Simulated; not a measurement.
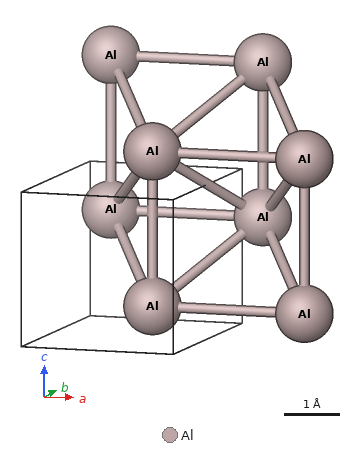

Crystalline Al (a generated structure, set up in Immm), before the relaxation. The picture is a ball-and-stick view of the cell of the calculation, repeated 2 × 1 × 2 with one cell outlined, seen slightly off an axis.

Case: Sb → Al on all its sites, cell and atoms relaxed.

Computed with an electronic-structure code, DFT PBE, scalar-relativistic, plane waves, PAW.

Input
```yaml
crystal:
  lattice:
    - [2.9216698272, 0.0, 0.0135018172]
    - [0.0, 3.9673850912, 0.0]
    - [-0.0131028517, 0.0, 2.8524512088]
  atoms:
    - { symbol: Al, position: [1.2500248817, 0.75, 0.750008696] }
    - { symbol: Al, position: [-0.2500248817, 0.25, 0.249991304] }
basis:
  ecutwfc: 420
kpoints:
  mp_grid: { grid: [14, 10, 14] }
hamiltonian:
  xc: pbe
scf:
  occupations: { method: gaussian, width: 0.1 }
output:
  forces: true
  stress: true
  eigenvalues: true
relax:
  adjacent_minimum: "off"
  f_tol: 0.01
  max_steps: 60
  cell: { stress_tol: 0.1 }
```

Command:
```bash
dft run input.yaml --threads 1 --pin off --max-ram 1331MiB --backend cpu --events-out ev --progress --plain --runs-dir out
```

Q: What does the optimiser find from here?

A: Over 3 accepted moves (5 points after the start) the energy falls by 1.7 meV per cell of the calculation. The largest force component goes from 0.0003 to 0.00011 eV/Å. The pressure goes from −0.19 to 0.02 GPa. The line search rejected the trial step at point 2 of the run, counted from 0. At 1 point the geometry stayed and the basis and grid were re-selected for the new cell (energy shift of less than 0.05 meV per cell of the calculation at most each time). No atom moves by more than 0.005 Å relative to the cell. The volume changes by −0.3 %, with a 2.922 → 2.890 Å (−1.1 %), b 3.967 → 3.947 Å (−0.5 %), c 2.852 → 2.889 Å (+1.3 %). Near-neighbour distances that change, for instance: Al1–Al1 2.852 → 2.889 Å, Al1–Al1 (another image) 2.922 → 2.890 Å, Al1–Al2 2.847 → 2.841 Å. The space group (tolerance 0.01 Å) goes from Immm (No. 71) to I4/mmm (No. 139).

Step by step:

```csv
step,"E − E(0), meV/atom","largest force component, eV/Å","pressure, GPa","volume, Å³/atom",note
0,0.00,0.0003,-0.19,16.532,
1,-0.45,0.0001,0.05,16.479,
2,-0.14,0.0003,0.02,16.487,rejected
3,-0.83,0.0001,0.19,16.445,
4,-0.85,0.0001,0.02,16.481,
5,-0.85,0.0001,0.02,16.481,"same geometry, new basis"
```

The end point in the same view:

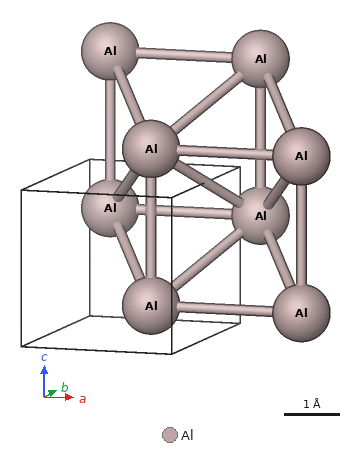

Run time: the PBE cell relaxation behind this (2 atoms in its input) needed 41 s on one thread (processor not recorded). The program was a development build.
